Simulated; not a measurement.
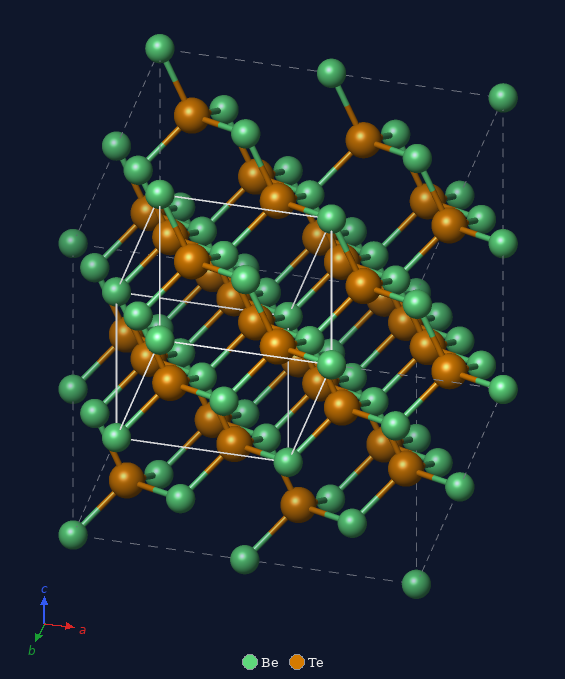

The figure gives a ball-and-stick picture of the atoms, viewed from a general direction. Solid lines give the conventional unit cell, repeated here 2×2×2 times.

What is this?

- Its composition is BeTe.
- It takes space group F-43m (No. 216) on a face-centred cubic lattice.
- Type of structure: zinc blende (sphalerite type).
- There are 8 atoms in the cell: 4 Be, 4 Te.
- Each Be atom has four Te in a tetrahedral arrangement around it. Te is linked to four Be in a tetrahedral arrangement.
- The bonds build a three-dimensional framework.

The model was built from a structure as deposited in the Crystallography Open Database. Earlier steps of the study may have refined or changed the cell and positions. It was run through an electronic-structure code as a DFT input.

Cost: a run of the PBE single point behind this (2 atoms in its input) took 25 s of wall time on one thread of Arm Neoverse V2. The host was shared, and the program was a development build.
